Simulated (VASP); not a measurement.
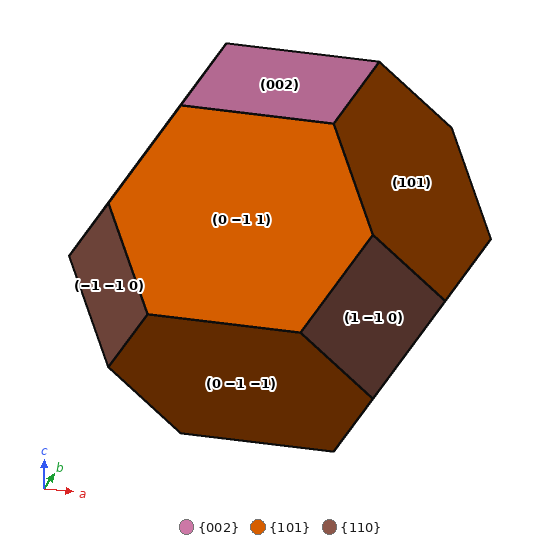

BPO4, space group I-4 (No. 82), a = 4.322 Å, b = 4.322 Å, c = 6.655 Å, α = 90.00°, β = 90.00°, γ = 90.00°. Crystal habit computed by the BFDH rule (growth rate of a face proportional to 1/d, systematic absences taken into account). This is a geometric estimate, not an energy calculation. Origin: the end point of a relaxation with VASP Kohn-Sham DFT of a periodic cell, PBEsol with D3(BJ), VASP PAW PBE potentials, recommended (VASP 6.6.1). Forms under 0.4 % of the area are left out. Forms are taken in the Laue class: a face and its opposite count as one form.

Describe the habit.

Answer. It is roughly equant (blocky). Widths along a, b and c stand as 1.00 : 1.00 : 0.91.

Why is the form written {002} rather than {001}?

Answer. The reflection 001 is extinguished by the lattice centring of I-4: equivalent layers repeat every d/2 = 3.328 Å, and the rule uses that shorter spacing.

List the forms with their spacings and shares.

Answer.
| form | faces | d (Å) | share of area (%) |
| --- | --- | --- | --- |
| {101} | 8 | 3.625 | 77.2 |
| {110} | 4 | 3.056 | 12.2 |
| {002} | 2 | 3.328 | 10.6 |

Cost: the PBEsol+D3(BJ) cell relaxation behind this (6 atoms in its input) took 13 min on one MPI rank of Intel Xeon 6975P-C (Granite Rapids). Launch command: `mpirun -np 1 vasp_std > vasp.out`. The host was shared with other jobs, which can slow a run.
